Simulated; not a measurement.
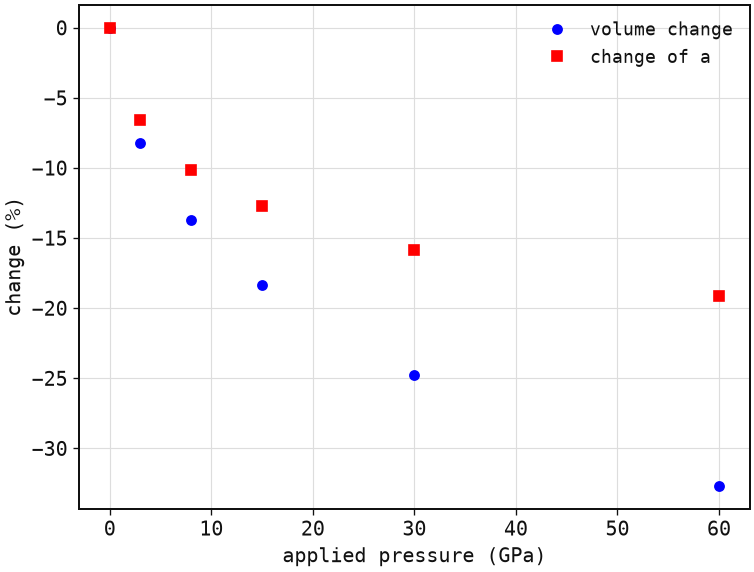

The plot gives the computed volume change and change of a against applied pressure for WS₂, space group R3m (No. 160).

Cell as given: a = 6.639 Å, b = 6.639 Å, c = 6.639 Å, α = 27.42°, β = 27.42°, γ = 27.42°; 3 atoms.

Calculation: volume, enthalpy and cell of a crystal along a series of hydrostatic pressures at zero temperature, keeping its symmetry; changes are against the given cell; the k mesh follows the cell and the gap; plane waves with PAW datasets, Γ-centred k mesh. Level: PBEsol, no spin polarisation.

- wave cutoff: 420 eV
- occupations: Gaussian
- k mesh at zero pressure: 12×12×12
- smearing width at zero pressure: 0.02 eV

The change of b equals the change of a; the change of c equals the change of a.

Question: Read off the course of the volume change.

Answer: It falls from 0.00 % at applied pressure 0 GPa to −32.67 % at 60 GPa.

Question: Read off the course of the change of a.

Answer: It falls from 0.00 % at applied pressure 0 GPa to −19.17 % at 60 GPa.

Caveats: a crossing between the sampled k points may be missed; narrow smearing for a metal.

Time and hardware: 6 timed runs behind this (inputs of 3 atoms) took 1.7 to 5.5 min of wall time each (median 2.1 min), on one thread of Arm Neoverse V1 or Intel Xeon Platinum 8488C (Sapphire Rapids). Of these: PBEsol cell relaxation, 2 min. The hosts were shared, and the program was a development build.
